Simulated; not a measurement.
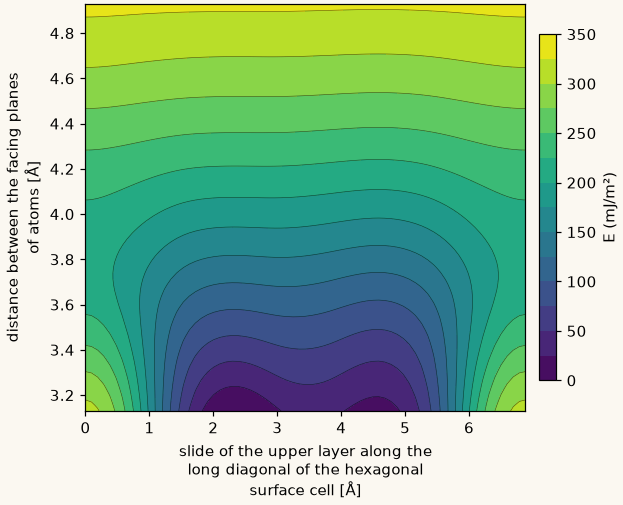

Energy landscape of a bilayer of two Te₂Pt sheets (1T type) (6 atoms in the cell). The upper layer of a bilayer is slid along a line and lifted, both layers rigid. Coordinates scanned: (1) slide of the upper layer along the long diagonal of the hexagonal surface cell, from Te4 above Te3; (2) distance between the facing planes of atoms. The grid has 9 × 6 points. Points are written as (first, second). Energies: mJ/m², counted from the lowest grid point. Method: DFT PBE+D3(BJ), scalar-relativistic, plane waves, PAW. Settings: cutoff 420 eV, k-mesh 9×9×1, gaussian smearing 0.05 eV, no spin polarisation.

The picture shows filled contours. Between grid points the surface is interpolated. 

**Describe this landscape.**

The lowest grid point is at (2.29 Å, 3.13 Å). It lies at the edge of the scanned range, so the true minimum may lie outside. The energy also falls towards the edge at (4.59 Å, 3.13 Å) (16 mJ/m² above the lowest), where a further well may lie outside the range. The highest grid point, (0.00 Å, 4.93 Å), lies 330 mJ/m² above the lowest.

The values on the grid:

| second ↓, first → | 0.00 | 0.76 | 1.53 | 2.29 | 3.06 | 3.82 | 4.59 | 5.35 | 6.12 |
| --- | --- | --- | --- | --- | --- | --- | --- | --- | --- |
| 4.93 | 330 | 329 | 329 | 329 | 329 | 328 | 328 | 328 | 329 |
| 4.33 | 256 | 252 | 247 | 245 | 245 | 243 | 241 | 244 | 252 |
| 3.93 | 215 | 201 | 179 | 172 | 173 | 169 | 164 | 174 | 200 |
| 3.65 | 214 | 181 | 131 | 115 | 119 | 114 | 106 | 125 | 180 |
| 3.40 | 254 | 195 | 95 | 61 | 72 | 71 | 59 | 93 | 194 |
| 3.13 | 308 | 222 | 63 | 0 | 25 | 30 | 16 | 67 | 225 |

Each point was launched as `dft run input.yaml --threads 2 --pin off --max-ram 6144MiB --backend cpu --events-out ev --progress --plain --runs-dir out`. The whole map (54 points run) took 17 min on 2 threads of Arm Neoverse V2, on a shared host.

PAW datasets: the set soft_1.
